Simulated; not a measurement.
A periodic structure is given below.

```
Cd Te
1.0
     6.13058    0.00000    0.00000
     0.00000    6.18922    0.00000
     0.00000    0.00000    5.90793
Cd Te
4 4
Direct
  0.50000 0.22297 0.75000
  0.50000 0.77703 0.25000
  0.00000 0.72297 0.75000
  0.00000 0.27703 0.25000
  0.50000 0.73386 0.75000
  0.50000 0.26614 0.25000
  0.00000 0.23386 0.75000
  0.00000 0.76614 0.25000
```

What crystal do these data define?

Answer. Composition: CdTe. The structure has Cmcm (No. 63) symmetry and a base-centred orthorhombic lattice. Cell content: 4 Cd, 4 Te, that is 4 formula units. Cd is linked to six Te in a distorted octahedral arrangement at 2.97 to 3.16 Å. Te bonds to six Cd in a distorted octahedral arrangement at 2.97 to 3.16 Å. The bonds build a three-dimensional framework.

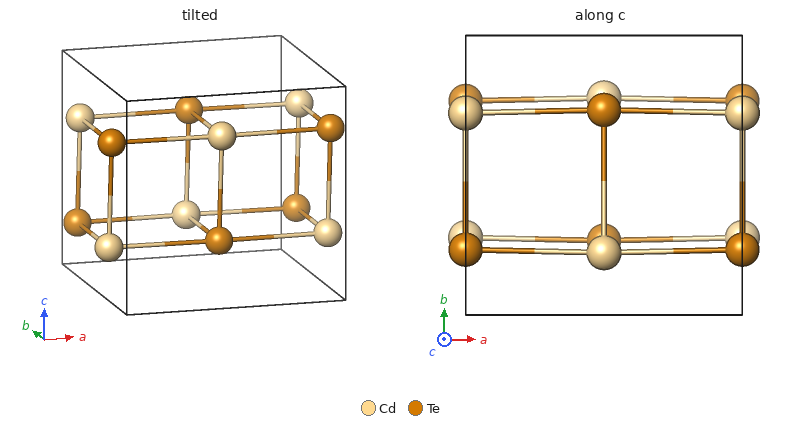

View slightly off an axis and along the c axis, drawn as a ball-and-stick model. One conventional unit cell is framed, with atoms on its boundary repeated.

Source of the structure: a structure listed in the Materials Project. The cell was then strained or its atoms displaced on purpose. It went into a calculation with the program.

Cost: the run behind this (4 atoms in its input) needed 98 s of wall time on one thread of Arm Neoverse V2, with a peak memory of 0.93 GiB. Launch command: `dft run input.yaml --threads 1 --pin off --max-ram 4096MiB --backend cpu --events-out ev --progress --plain --runs-dir out`. The host was shared, and the program was a development build.
